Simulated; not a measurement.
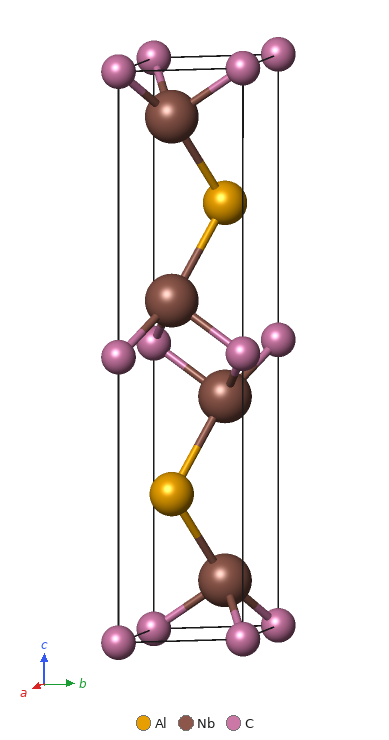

Structure drawing (ball-and-stick), viewed slightly off an axis. The outline marks the conventional unit cell. Cell: a = 3.09 Å, b = 3.09 Å, c = 13.85 Å, α = 90.00°, β = 90.00°, γ = 120.00°.

The structure was taken from a structure listed in the Materials Project. Earlier steps of the study may have refined or changed the cell and positions. An electronic-structure calculation with the program was run on it.

Q: What is this?

A: Formula: Nb2AlC. Its lattice is primitive hexagonal, its space group P6_3/mmc (No. 194). Counting shared atoms by their share gives 4 Nb, 2 Al, 2 C, or 8 atoms. Around each Al lie six Nb at about 2.9 Å. Each Nb has three Al and three C (about 2.9 Å to Al, 2.2 Å to C). C is coordinated by six Nb in an octahedral arrangement at about 2.2 Å. Not all metal-metal contacts are counted. The bonds build a three-dimensional framework.

Results below were computed with DFT PBEsol, scalar-relativistic, plane waves, PAW; the settings were an energy cutoff of 420 eV, 12×12×4 k-mesh, Gaussian smearing of 0.1 eV, no spin polarisation.

Q: How large a gap does the method give, if there is one?

A: A metal: bands cross the Fermi level.

Q: State the Bader charges by element.

A: Nb +0.93 e; Al -0.15 e; C -1.72 e.

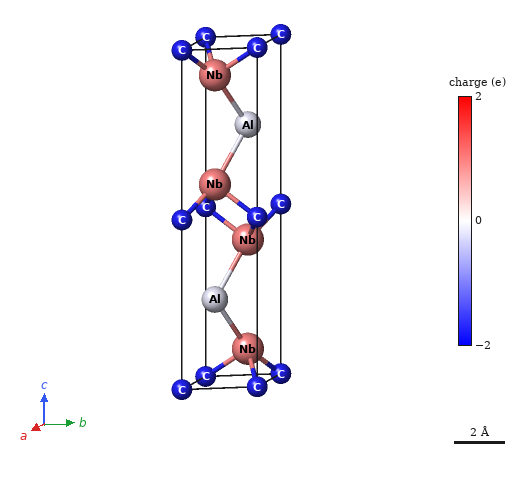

The atoms coloured by those charges. The run's cell of 8 atoms is drawn.

Q: Is this the optimised geometry for these settings?

A: Yes. All forces vanish to within 0.01 eV/Å. The pressure is 0.0 GPa, close to zero.

Timing: a run of the PBEsol single point behind this (8 atoms in its input) took 54 s (wall time) on 2 threads of Arm Neoverse V2, with a peak memory of 0.75 GiB. The command was `dft run input.yaml --threads 2 --pin off --max-ram 5120MiB --backend cpu --events-out ev --progress --plain --runs-dir out`. The host was shared, and the program was a development build.
